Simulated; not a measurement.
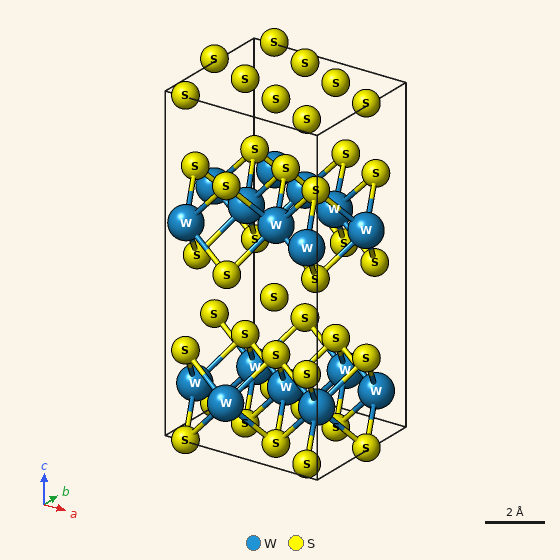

The image is a ball-and-stick drawing of a crystal, viewed slightly off an axis. The wireframe shows the supercell. The host is WS$_{2}$, in a cell of 42 sites, and the cell carries a charge of +2.

Question: What defect is present?

Answer: A sulfur vacancy. Around the empty site lie three W at about 2.4 Å.

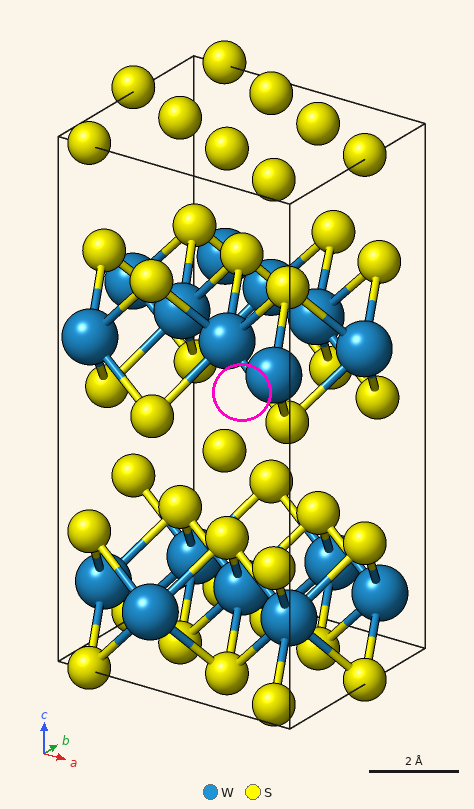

The same cell with a ring at the defect's site.

The atoms were relaxed in the host's cell with the program, DFT PBE+D3(BJ), scalar-relativistic, plane waves, PAW.

Timing: the PBE+D3(BJ) relaxation behind this (41 atoms in its input) needed 80 s (wall time) on 4 threads of Arm Neoverse V2, with a peak memory of 3 GiB. The machine was shared with other jobs. The program was a development build.
